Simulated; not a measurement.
A structure file:

```
CELL_PARAMETERS angstrom
4.04368 0.00000 0.00000
-2.02184 3.50193 0.00000
0.00000 0.00000 26.10496
ATOMIC_POSITIONS crystal
In 0.66667 0.33333 0.33084
In 0.66667 0.33333 0.22364
Se 0.33333 0.66667 0.04573
Se 0.00000 0.00000 0.17542
In 0.33333 0.66667 0.66417
In 0.33333 0.66667 0.55698
Se 0.00000 0.00000 0.37906
Se 0.66667 0.33333 0.50875
In 0.00000 0.00000 0.99751
In 0.00000 0.00000 0.89031
Se 0.66667 0.33333 0.71240
Se 0.33333 0.66667 0.84208
```

Question: Say what kind of structure these coordinates give.

Answer: Chemical formula InSe. It belongs to space group R3m (No. 160) and has a rhombohedral (trigonal R) lattice. One cell contains 6 In, 6 Se, 12 atoms in all. Each In atom has three Se and one In in a distorted tetrahedral arrangement (2.65 Å to Se, 2.80 Å to In) around it. The Se atoms are each bonded to three In in a trigonal pyramidal arrangement at 2.65 Å. The contacts within bonding distance build InSe layers parallel to (001).

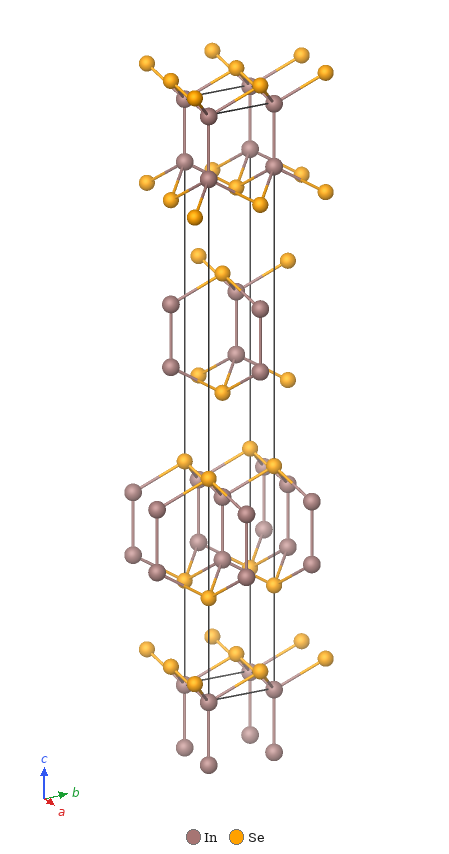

Drawn in the ball-and-stick manner and seen slightly off an axis. The frame is the conventional unit cell; atoms at its boundary are shown with their periodic copies. The first bonded neighbours in the surrounding cells are also shown.

Provenance: an entry, possibly a prediction, of the Crystallography Open Database. Earlier steps of the study, as a rule a relaxation of our own, may have changed the cell and positions, so they can lie some per cent off the listed ones. A calculation with the program used it as input.

Cost: the r2SCAN single point behind this (4 atoms in its input) needed 2.2 min of wall time on 4 threads of Arm Neoverse V2, with a peak memory of 1.8 GiB. Command: `dft run input.yaml --threads 4 --pin off --max-ram 7168MiB --backend cpu --events-out ev --progress --plain --runs-dir out`. The host was shared with other jobs. The program was a development build.
